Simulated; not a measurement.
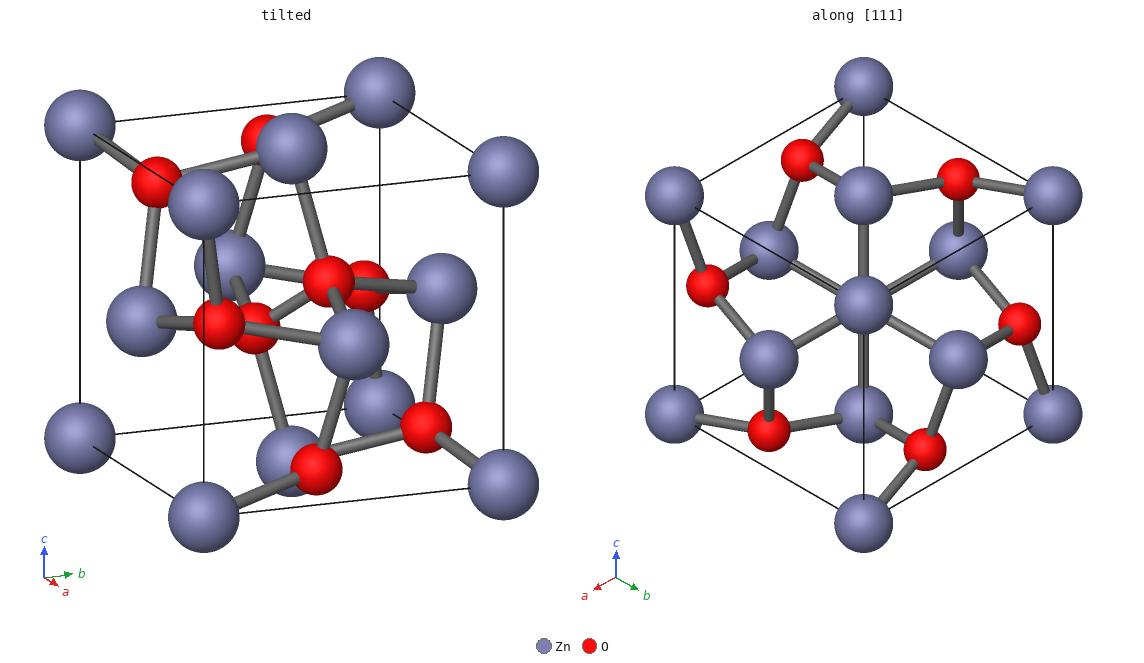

Ball-and-stick drawing of the structure, looking slightly off an axis and along [111]. The lines enclose the conventional unit cell; boundary atoms appear with their images.

- The solid is ZnO$_{2}$.
- The space group is Pa-3 (No. 205); the lattice is primitive cubic.
- The structure type is pyrite.
- In the cell are 4 Zn, 8 O, which makes 4 formula units.
- The coordination, counted out to bonding distance, is Zn 6 and O 4.

The structure comes from a structure listed in the Materials Project. A relaxation with DFT r2SCAN, scalar-relativistic, plane waves, PAW gave the geometry drawn.

Run time: the r2SCAN cell relaxation behind this (12 atoms in its input) took 51 s of wall time on 2 threads of virtual AMD Turin (Zen 5), with a peak memory of 0.84 GiB. The host was shared, and the program was a development build.
